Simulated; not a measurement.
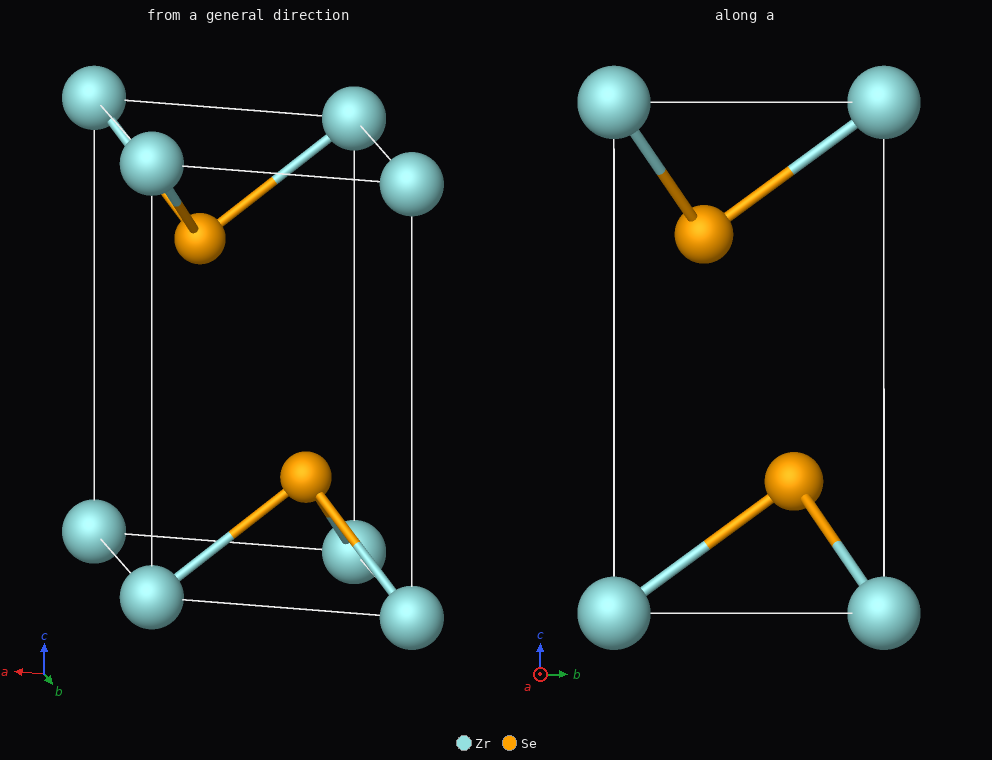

Ball-and-stick model, viewed from a general direction and along the a axis. One conventional unit cell is framed, with atoms on its boundary repeated.

What ratio of elements does the structure have?

ZrSe₂. The cell holds 1 Zr, 2 Se, counting shared atoms by their share.

Which space group does it belong to?

P-3m1 (No. 164), with Zr on 1a and Se on 2d.

What lies around Se?

Each Se has three Zr in a trigonal pyramidal arrangement.

Its origin is a structure listed in the Materials Project. Earlier steps of the study may have refined or changed the cell and positions. The program was used for an electronic-structure calculation on it.

Time and hardware: the PBEsol single point behind this took 3.5 s of wall time on 2 threads of AMD EPYC 7R13 (Zen 3). Shared host; development build.
